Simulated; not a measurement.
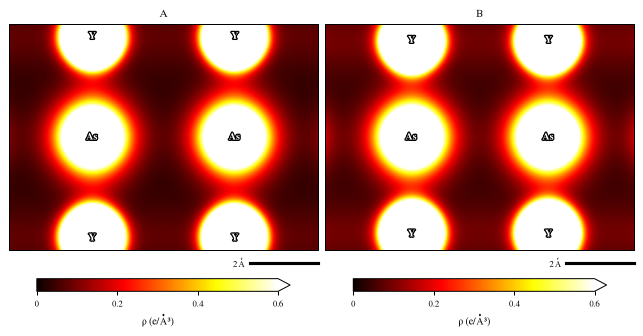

YAs. The valence pseudo-density of two cells that differ in size, on the (011̄) plane of each (indices in the axes of the calculation cell), at one length scale and on one colour scale; one has 23.0 and the other 26.0 Å³ an atom.

Level of theory: Kohn-Sham DFT of a periodic cell, PBE, built-in PAW.

The density is the valence pseudo-density of a PAW calculation; it isn't the true density close to the nuclei.

Which panel shows the smaller cell, and what does the compression change?

Panel B is the smaller cell, by 11 % in volume. From the larger cell to the smaller, the shortest Y–As contact goes from 2.96 to 2.85 Å, and the density at its midpoint from 0.23 to 0.27 e/Å³; the pressure goes from −3.5 to 6 GPa.

Timing: of two timed runs behind this (PBE single point; inputs of 2 atoms), the shorter took 0.83 s of wall time and the longer 0.88 s, on 2 threads of Arm Neoverse V2. The hosts were shared, so the times are rough. The program was a development build.
